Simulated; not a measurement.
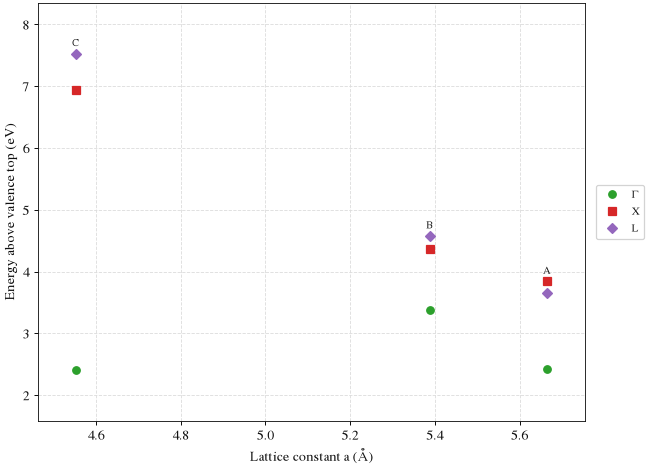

Lowest conduction level at each named k point, counted from the valence-band top at Γ, for three zincblende crystals against the lattice constant, each in a cell relaxed with r2SCAN. All by the program with HSE06, without spin-orbit coupling, no moments; potentials: built-in PAW set.

> Which letter is which compound? They are ZnSe, ZnO and ZnS.

A is ZnSe; B is ZnS; C is ZnO.

> How does the value at Γ change from O to Se?

ZnO 2.41, ZnS 3.38 and ZnSe 2.42 eV: it doesn't move in one direction down the group.

> With the valence top at Γ, which of these have their lowest conduction level there too?

ZnO, ZnS and ZnSe (direct among these points).

```csv
compound,a (Å),k mesh,Γ (eV),X (eV),L (eV)
ZnO,4.553,6×6×6,2.41,6.93,7.53
ZnS,5.388,6×6×6,3.38,4.36,4.58
ZnSe,5.665,6×6×6,2.42,3.84,3.65
```

The k mesh is thin for exact exchange. The PAW data sets were made with another functional. The usual form of ZnO is wurtzite. ZnSe: spin-orbit coupling is left out, which matters for Se.

Run times: 3 timed runs behind this (HSE06 single point; inputs of 2 atoms) took 17 s to 2.1 min of wall time each, on 2 to 4 threads of various Arm Neoverse processors. The hosts were shared, so the times are rough. The program was a development build.
